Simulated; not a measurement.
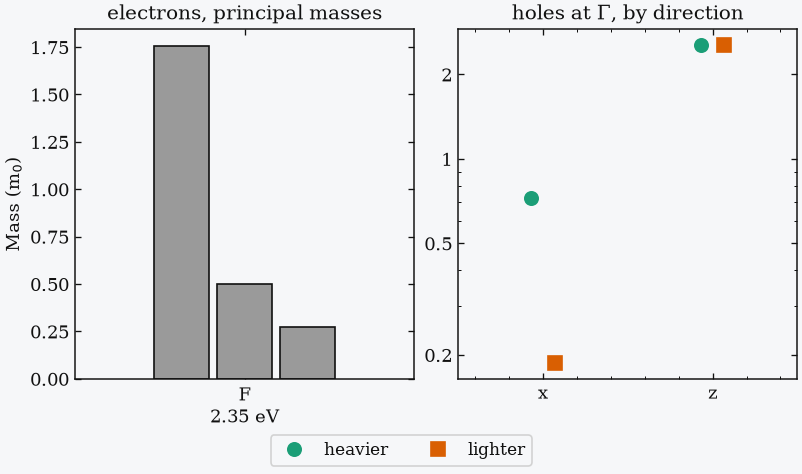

Effective masses at the band extrema of RbLuSe₂, space group R-3m (No. 166), 4 atoms in the primitive cell, in a cell relaxed beforehand (a = 4.139 Å, c = 23.803 Å (hexagonal axes)), in units of the free-electron mass, from finite differences of the levels. Left, the three principal masses of each conduction valley, with its energy above the valence top; right, the masses of the bands that meet at the valence top.

Level of theory: r2SCAN, built-in PAW set, no spin polarisation, no spin-orbit coupling, 6×6×6 k mesh, 500 eV cutoff, fixed occupations.

> What are the masses of the lowest valley?

It lies at F, 2.35 eV above the valence top, with principal masses 1.76, 0.499 and 0.275. Its 3 equivalent valleys give a density-of-states mass N^(2/3) (m1 m2 m3)^(1/3) = 1.29.

> How do the hole masses depend on direction?

Along x (in the plane) 0.725 and 0.187; along z (along c) 2.54 and 2.54.

Not shown: a further valence band at Γ, 0.351 eV under the top.

Spin-orbit coupling is left out, which matters for Lu and Se. The PAW data sets were made with another functional. LDA, GGA and most meta-GGA functionals understate gaps. Semilocal functionals put the filled 4f levels of Lu too high. Without spin-orbit coupling the bands that meet at the top aren't the heavy and light holes of experiment. An understated gap makes light masses too light.

Time and hardware: the run behind this (4 atoms in its input) needed 22 s on one thread of Intel Xeon Platinum 8488C (Sapphire Rapids), with a peak memory of 0.7 GiB. Command: `dft run input.yaml --threads 1 --pin off --max-ram 3072MiB --backend cpu --events-out ev --progress --plain --runs-dir out`. The host was shared, and the program was a development build.
